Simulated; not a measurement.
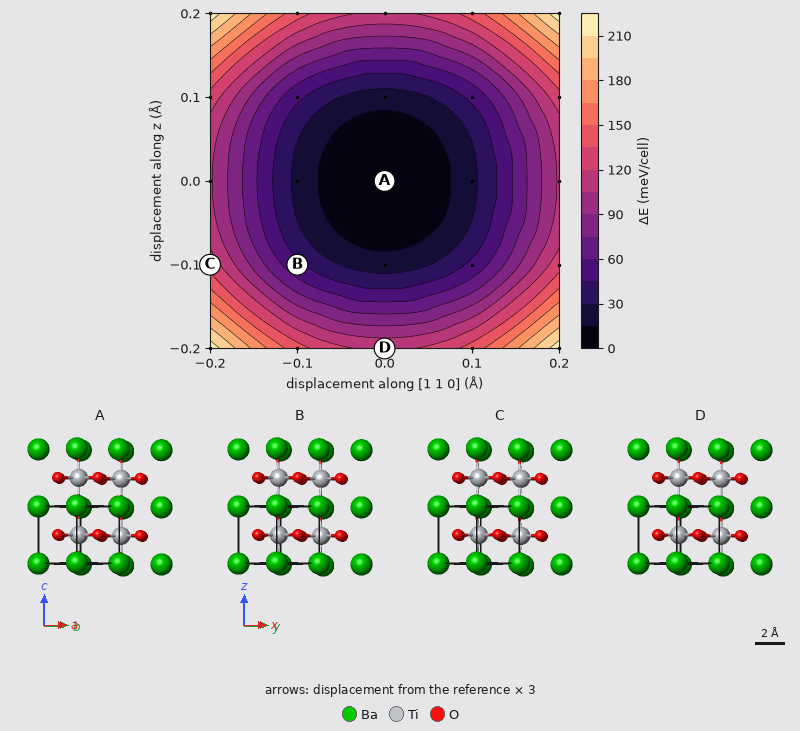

Crystalline BaTiO₃ (Pm-3m): an O atom (one in each cell of 5 atoms) is moved over the plane of the Cartesian directions [1 1 0] and z, all else fixed. The map is interpolated between the computed points (dots). The lettered frames are marked on it. A ball-and-stick model of the cell of the calculation, repeated 1 × 2 × 2 with one cell outlined, seen nearly along the normal of the scanned plane. Purple arrows: displacements from the reference.

The calculation used DFT PBE, scalar-relativistic, plane waves, PAW. (plane-wave cutoff 420 eV; k-point mesh 8 × 8 × 8; occupations gaussian; smearing width 0.05 eV; no spin polarisation). Energies (free energies at the smearing named) are counted from the relaxed crystal.

### Where is the lowest point of the map, and what else does it tell?

In pairs of (displacement along [1 1 0] (Å); displacement along z (Å)): the lowest computed point lies at (0.00, 0.00) (0.0 meV/cell), the highest at (−0.20, −0.20), (0.20, 0.20), (0.20, −0.20), (−0.20, 0.20) (218.9 meV/cell).  Over the ranges scanned the energy rises by about as much along both axes. The frames lie at A (0.00, 0.00): 0.0 meV/cell, B (−0.10, −0.10): 49.2 meV/cell, C (−0.20, −0.10): 129.4 meV/cell, D (0.00, −0.20): 117.3 meV/cell.

The computed points:

Rows: displacement along [1 1 0] (Å); columns: displacement along z (Å); values in meV/cell.

```tsv
	−0.20	−0.10	0.00	0.10	0.20
−0.20	218.9	129.4	107.1	129.4	218.9
−0.10	142.0	49.2	26.2	49.2	142.0
0.00	117.3	23.2	0.0	23.2	117.3
0.10	142.0	49.2	26.2	49.2	142.0
0.20	218.9	129.4	107.1	129.4	218.9
```

Cost: 9 of the runs behind this (PBE single point; inputs of 5 atoms) needed 6.1 to 13 s of wall time each (median 11 s), on 1 to 2 threads of AMD EPYC 7R43 (Zen 3) or Intel Xeon Platinum 8259CL (Skylake/Cascade Lake). Launch command of the longest: `dft run input.yaml --threads 1 --pin off --max-ram 2560MiB --backend cpu --events-out ev --progress --plain --runs-dir out`. The hosts were shared with other jobs. The program was a development build.
